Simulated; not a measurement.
The coordinates of a crystal:

```
Ni Ge
1.0
     3.48048    0.00231    0.01825
     0.00231    3.53708    0.01281
     0.01825    0.01281    3.54766
Ni Ge
3 1
Cartesian
  1.7341 3.4681 1.7961
  0.0801 1.8141 1.6662
  2.0995 1.7505 3.2122
  0.0000 0.0000 0.0000
```

Q: Say what kind of structure these coordinates give.

A: The structure is one of Ni3Ge. No symmetry beyond translations is left (P1). With Z = 1, the cell contains 3 Ni, 1 Ge.

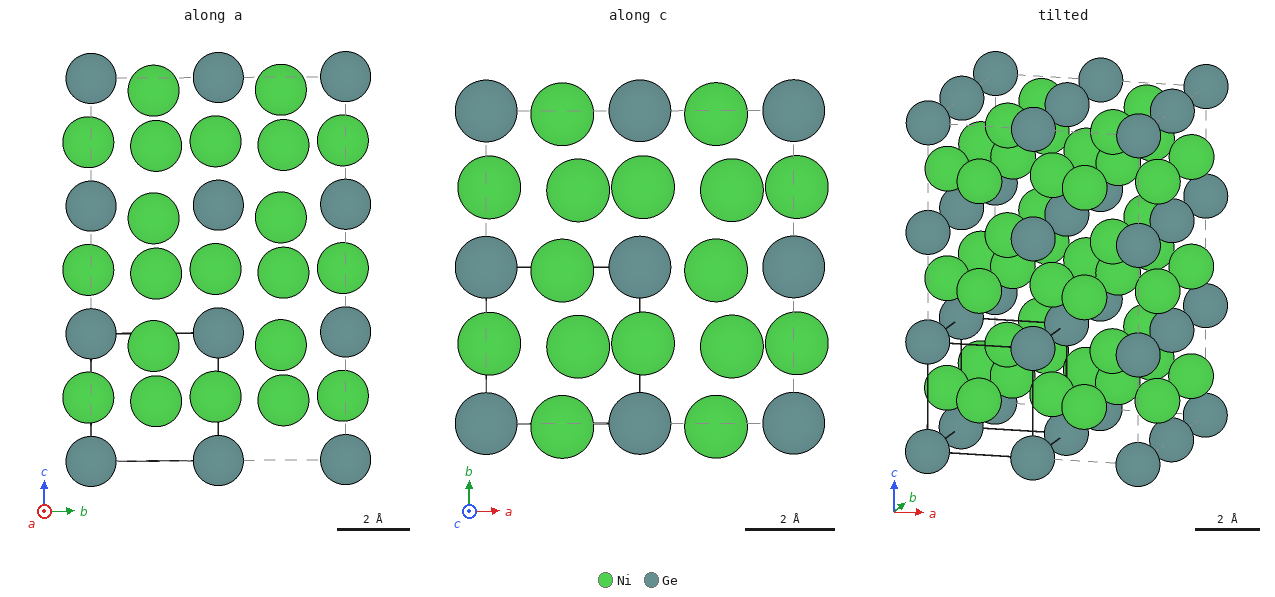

A spheres-only picture of a crystal structure, seen along the a axis, along the c axis and slightly off an axis. The solid frame is a single unit cell within a 2×2×3 block. Colours: nickel green, germanium teal.

The starting point was a structure listed in the Materials Project. The cell was then strained or its atoms displaced on purpose. It went into a calculation with the program.

At this level of theory the cell isn't at rest (compressed, at 13 GPa and force components up to 3.5 eV/Å), so its distances can differ from those at equilibrium, the more so the softer the solid.

The PBEsol single point behind this (4 atoms in its input) took 45 s of wall time on 2 threads of Arm Neoverse V2, with a peak memory of 0.85 GiB. Command: `dft run input.yaml --threads 2 --pin off --max-ram 5120MiB --backend cpu --events-out ev --progress --plain --runs-dir out`. The host was shared, so the time is rough. The program was a development build.
